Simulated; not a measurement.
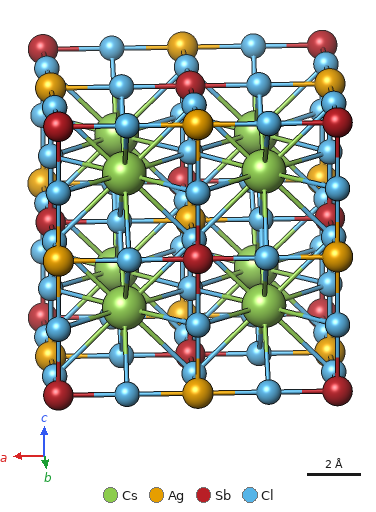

A crystal of Cs₂AgSbCl₆ (built on the database type), before the relaxation. The picture is a ball-and-stick view of the conventional cell (4 times the calculation's cell), seen from a free direction. Lengths and directions refer to the drawn axes.

Case: structure reported for this formula (Fm-3m, No. 225).

Theory: DFT PBE, scalar-relativistic, plane waves, PAW.

Input
```yaml
crystal:
  lattice:
    - [0.0, 5.332, 5.332]
    - [5.332, 0.0, 5.332]
    - [5.332, 5.332, 0.0]
  atoms:
    - { symbol: Cs, position: [0.25, 0.25, 0.25] }
    - { symbol: Cs, position: [0.75, 0.75, 0.75] }
    - { symbol: Ag, position: [0.5, 0.5, 0.5] }
    - { symbol: Sb, position: [0.0, 0.0, 0.0] }
    - { symbol: Cl, position: [0.75373, 0.24627, 0.24627] }
    - { symbol: Cl, position: [0.24627, 0.75373, 0.24627] }
    - { symbol: Cl, position: [0.24627, 0.75373, 0.75373] }
    - { symbol: Cl, position: [0.75373, 0.24627, 0.75373] }
    - { symbol: Cl, position: [0.24627, 0.24627, 0.75373] }
    - { symbol: Cl, position: [0.75373, 0.75373, 0.24627] }
basis:
  ecutwfc: 420
kpoints:
  mp_grid: { grid: [6, 6, 6] }
hamiltonian:
  xc: pbe
scf:
  occupations: { method: gaussian, width: 0.02 }
output:
  forces: true
  stress: true
  eigenvalues: true
  write_density: true
  write_potential: true
  elf: true
  volumetric_format: npy
relax:
  adjacent_minimum: "off"
  f_tol: 0.01
  max_steps: 80
  cell: { stress_tol: 0.05 }
```

Launched with:
```bash
dft run input.yaml --threads 1 --pin off --max-ram 2560MiB --backend cpu --events-out ev --progress --plain --runs-dir out
```

Q: Predict the outcome.

A: The largest moves relative to the cell, 0.006 Å, are those of Cl5, Cl6, Cl7, Cl8, Cl9 and Cl10. Cl5 goes along +a. Cs and Sb and Ag stay in place. Cell: a = b = c 10.664 → 10.848 Å (+1.7 %). Volume +5.3 %. Among the contacts that change: Cs1–Cl10 3.771 → 3.835 Å, Sb4–Cl10 2.626 → 2.677 Å, Ag3–Cl10 2.706 → 2.746 Å. The space group stays Fm-3m (No. 225). After 3 accepted moves (4 points after the start) the energy has fallen by 84.3 meV per cell of the calculation. The largest force component goes from 0.24 to 0.00015 eV/Å. Pressure: 1.69 GPa at the start and 0.01 GPa at the end. At 1 point the geometry stayed and the basis and grid were re-selected for the new cell (energy shift of 1.0 meV per cell of the calculation at most each time).

The end point in the same view:

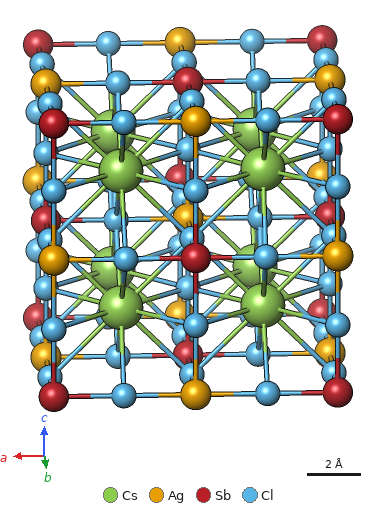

Cost: the PBE cell relaxation behind this (10 atoms in its input) took 97 s of wall time on one thread of virtual AMD Turin (Zen 5), with a peak memory of 0.74 GiB. The host was shared, and the program was a development build.
